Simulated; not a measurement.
# Ni3Sn2S2 (R-3m): fixed-spin-moment curve from a Python script

Aim: a fixed-spin-moment curve, for Ni3Sn2S2 (R-3m), run from a script.

All numbers are computed with the Python package of the program. Level of theory: DFT LDA, plane waves, PAW.

### Step 1. The structure

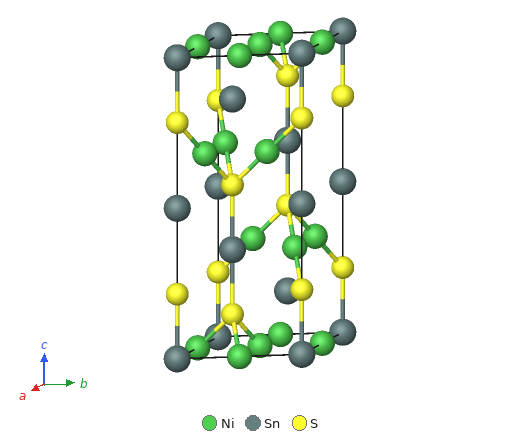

The structure that the script starts from, seen slightly off an axis (nickel green, tin teal, sulfur yellow). The cell is the conventional one. Atoms on cell faces are repeated.

The script holds or builds the structure itself.

### Step 2. The code

File fsm.py:

```python
"""Energy of Ni3Sn2S2 against a locked total moment."""

import dft as az
import pandas as pd


def main() -> None:
    lattice = az.Lattice.of(
        [2.729724, 1.576007, 4.389536],
        [-2.729724, 1.576007, 4.389536],
        [0.0, -3.152014, 4.389536],
    )
    sites = [
        ("Ni", [0.0, 0.5, 0.5]),
        ("Ni", [0.5, 0.0, 0.5]),
        ("Ni", [0.5, 0.5, 0.0]),
        ("Sn", [0.5, 0.5, 0.5]),
        ("Sn", [0.0, 0.0, 0.0]),
        ("S", [0.215, 0.215, 0.215]),
        ("S", [0.785, 0.785, 0.785]),
    ]
    cell = az.Crystal(lattice=lattice)
    for symbol, position in sites:
        cell = cell.atom(symbol, position)

    calculation = (
        cell.calculation()
        .kpoints(spacing=0.27)
        .basis(510)
        .occupations("Marzari-Vanderbilt")
        .functional("LDA")
    )
    # a hard lock holds the total moment, with one Fermi level a spin
    rows = []
    for total in [0.0, 1.3, 2.7, 4.0, 5.4]:
        data = calculation.spin("collinear", total=total, lock="hard").run(threads=1, pin="off").report
        up, down = data["spin_fermi_energies_ev"]
        rows.append((total, data["free_energy_ev"], up - down, data["absolute_magnetization_mub"]))
    reference = rows[0][1]
    rows = [(m, 1000 * (e - reference), split, size) for m, e, split, size in rows]
    print(pd.DataFrame(rows, columns=["total muB", "F - F(0) meV", "EF up - down eV", "absolute muB"]).round(4).to_string(index=False))
    best = min(rows, key=lambda row: row[1])
    print(f"lowest at {best[0]} muB per cell, {best[1]:.1f} meV against the first point")


if __name__ == "__main__":
    main()
```

### Step 3. What the engine is handed

The engine receives this input (first run):

```yaml
crystal:
  lattice:
    - [2.729724, 1.576007, 4.389536]
    - [-2.729724, 1.576007, 4.389536]
    - [0.0, -3.152014, 4.389536]
  atoms:
    - { symbol: Ni, position: [0.0, 0.5, 0.5] }
    - { symbol: Ni, position: [0.5, 0.0, 0.5] }
    - { symbol: Ni, position: [0.5, 0.5, 0.0] }
    - { symbol: Sn, position: [0.5, 0.5, 0.5] }
    - { symbol: Sn, position: [0.0, 0.0, 0.0] }
    - { symbol: S, position: [0.215, 0.215, 0.215] }
    - { symbol: S, position: [0.785, 0.785, 0.785] }
basis:
  ecutwfc: 510.0
kpoints:
  mp_grid:
    kspacing: 0.27
hamiltonian:
  xc: lda
magnetization:
  spin_polarized: true
  initial_magnetization: 0.0
  spin_locking:
    lock_magnetization: hard
scf:
  occupations:
    method: cold
```

### Step 4. Running it

Launch:

```
$ python fsm.py
```

Standard output:

```text
RunWarning: this spin-polarised run has no starting moment large enough to seed its density, and nothing else in its deck makes the two spin channels differ, so an SCF from that start keeps the magnetisation at zero until it first converges, unless a state [...]
 total muB  F - F(0) meV  EF up - down eV  absolute muB
       0.0        0.0000           0.0000        0.0000
       1.3      171.9993           0.5887        1.3034
       2.7      849.6510           1.2412        2.7016
       4.0     1840.0180           1.9320        4.0015
       5.4     3470.7726           2.5786        5.4012
lowest at 0.0 muB per cell, 0.0 meV against the first point
```

(Warnings from the package without file and line, shortened.)

Run time: 3.6 min. Hardware: 1 thread of Arm Neoverse V2, shared host; peak memory 0.81 GiB.

### Step 5. Inputs of later runs

The engine's inputs for some of the other runs:

Run 3, against run 1:

```diff
@@ -23 +23 @@
-  initial_magnetization: 0.0
+  initial_magnetization: 2.7
```

Run 4, against run 1:

```diff
@@ -23 +23 @@
-  initial_magnetization: 0.0
+  initial_magnetization: 4.0
```

Run 5, against run 1:

```diff
@@ -23 +23 @@
-  initial_magnetization: 0.0
+  initial_magnetization: 5.4
```

Lines on the test bed's own set-up are left out of the output.

### Step 6. What each run gave

One row for each of the 5 runs:

| run | total moment held (μB) | energy from run 1 (meV/atom) | moment (μB/cell) | SCF cycles | CPU time (s) |
| --- | --- | --- | --- | --- | --- |
| 1 | 0.0 | 0.00 | 0.00 | 11 | 21 |
| 2 | 1.3 | 24.57 | 1.30 | 14 | 47 |
| 3 | 2.7 | 121.38 | 2.70 | 16 | 54 |
| 4 | 4.0 | 262.86 | 4.00 | 14 | 48 |
| 5 | 5.4 | 495.82 | 5.40 | 14 | 46 |

Energies are free energies F = E - TS of the smeared occupations. 

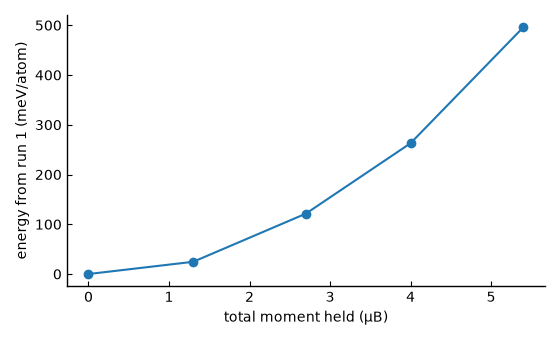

Energy against total moment held; lines join the points.

### Step 7. Summary of results

| quantity | value |
| --- | --- |
| runs compared | 5 |
| range of energy | 495.82 meV/atom |
| lowest point, total moment held (μB) | 0.0 |

The lowest point lies at 0 μB a cell, the first of the scan; at 5.4 μB the energy is 3471 meV above the lowest. What to keep in mind:
- The mesh is modest for a metal, so energies can be off by several to tens of meV an atom and pressures by half a GPa or more; differences at equal mesh fare better.
- Only points where the Fermi levels of the two spins meet (minima, maxima and zero moment) are free solutions; a shallow minimum can lie between the points.
